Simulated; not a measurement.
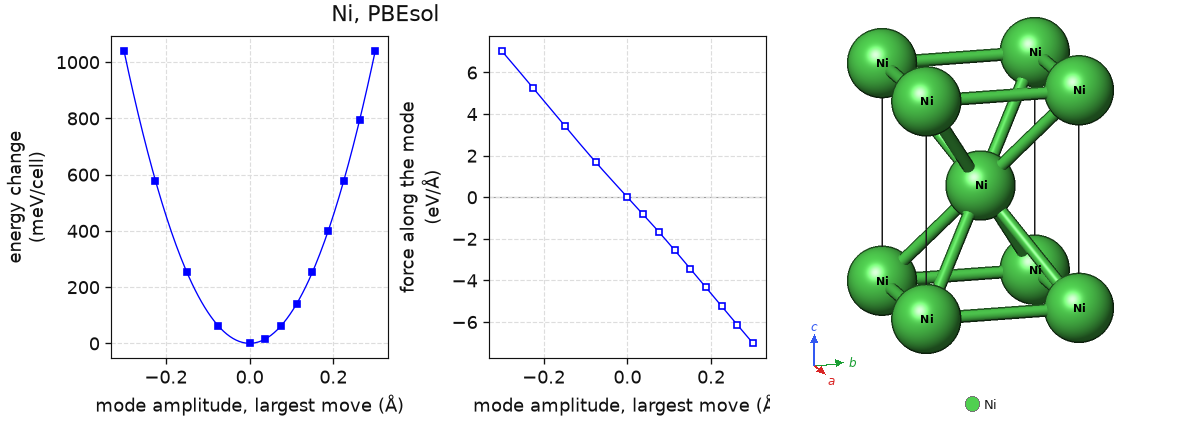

The picture above shows the energy change and force along the mode against mode amplitude for Ni, space group Fm-3m (No. 225). The cell is drawn beside the plot.

Structure:
```
CELL_PARAMETERS angstrom
0.00000 -1.73158 -1.73158
0.00000 1.73158 -1.73158
3.46315 0.00000 0.00000
ATOMIC_POSITIONS crystal
Ni 0.50000 0.50000 0.50000
Ni 0.00000 0.00000 0.00000
```

Displacement pattern for amplitude 1 (x, y, z for each atom, in the order of the cell):
```csv
atom,x,y,z
Ni1,0.00,1.00,0.00
Ni2,0.00,-1.00,0.00
```

How it was computed, with an electronic-structure code: a normal mode of the cell frozen into a crystal at growing amplitude, by plane-wave density functional theory with PAW datasets, free energies less that of the undisturbed cell; scalar-relativistic. Level: PBEsol, collinear spin.

| setting | value |
| --- | --- |
| wave cutoff | 420 eV |
| k mesh | 24×24×18 |
| occupations | Gaussian |
| smearing width | 0.15 eV |
| k shift | (0, 0, 0) (mesh steps) |
| start | relaxed |

The points at mode amplitude −0.225, −0.075, 0.15 and 0.3 follow from computed ones by symmetry.

> Is the given structure stable along this path?

Yes: the energy rises on both sides of the starting structure, which is therefore a minimum along this path.

> What does the force along the mode do across the range?

It falls from 7.0 eV/Å at mode amplitude −0.3000 Å to −7.0 eV/Å at 0.3000 Å, and changes sign near 0.000 Å.

> What does the calculation give for the harmonic force constant k (E = k x²/2 near the start)?

22 eV/Å².

> What does the calculation give for the phonon wavenumber?

225 cm⁻¹.

Limits of the calculation: state may not be the lowest.

Timing: 9 of the runs behind this (PBEsol single point; inputs of 2 atoms) took 14 to 25 s of wall time each (median 24 s), on 2 threads of AMD EPYC 9R45 (Zen 5). Launch command: `dft run input.yaml --threads 2 --pin off --max-ram 5120MiB --backend cpu --events-out ev --progress --plain --runs-dir out`. The hosts were shared, and the program was a development build.
